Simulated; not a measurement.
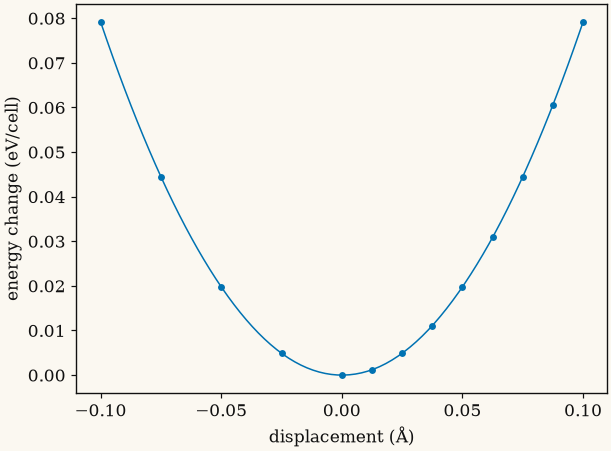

The picture above shows the energy change against displacement for PtSe₂, space group P-3m1 (No. 164).

Starting cell:
```
CELL_PARAMETERS angstrom
3.72400 0.00000 0.00000
-1.86200 3.22508 0.00000
0.00000 0.00000 5.06200
ATOMIC_POSITIONS crystal
Pt 0.00000 0.00000 0.00000
Se 0.33333 0.66667 0.25000
Se 0.66667 0.33333 0.75000
```

Computed with an electronic-structure code: all atoms of one element of a crystal moved along a line, all else fixed, by plane-wave density functional theory with PAW datasets, free energies less that of the undisturbed cell, pressure positive in compression; scalar-relativistic. Level: PBEsol, no spin polarisation.

| setting | value |
| --- | --- |
| wave cutoff | 420 eV |
| k mesh | 12×12×10 |
| occupations | Gaussian |
| smearing width | 0.15 eV |
| k shift | (0, 0, 0) (mesh steps) |
| start | as given |
| moved element | Se |
| direction | (0, 1, 0) (Cartesian unit vector) |

The points at displacement −0.075, −0.025, 0.05 and 0.1 follow from computed ones by symmetry.

From this curve and the settings, what does the calculation give for the force along the direction (sum over moved atoms) and pressure at the same points?

The force along the direction (sum over moved atoms) falls from 1.59 eV/Å at displacement −0.1000 Å to −1.59 eV/Å at 0.1000 Å, and changes sign near 0.000 Å. The pressure goes from 2.774 GPa at displacement −0.1000 Å to 2.774 GPa at 0.1000 Å, not monotonically, with a low of 2.129 GPa at 0.0000 Å.

```csv
displacement (Å),force along the direction (sum over moved atoms) (eV/Å),pressure (GPa)
-0.1000,1.59,2.774
-0.0750,1.19,2.491
-0.0500,0.79,2.290
-0.0250,0.40,2.169
0.0000,0.00,2.129
0.0125,-0.20,2.139
0.0250,-0.40,2.169
0.0375,-0.59,2.219
0.0500,-0.79,2.290
0.0625,-0.99,2.380
0.0750,-1.19,2.491
0.0875,-1.39,2.622
0.1000,-1.59,2.774
```

Keep in mind: reference crystal is not relaxed.

Cost: 9 of the runs behind this (PBEsol single point; inputs of 3 atoms) took 6.3 to 34 s of wall time each (median 24 s), on one thread of Intel Xeon 6975P-C (Granite Rapids). Launch command: `dft run input.yaml --threads 1 --pin off --max-ram 2560MiB --backend cpu --events-out ev --progress --plain --runs-dir out`. The hosts were shared with other jobs. The program was a development build.
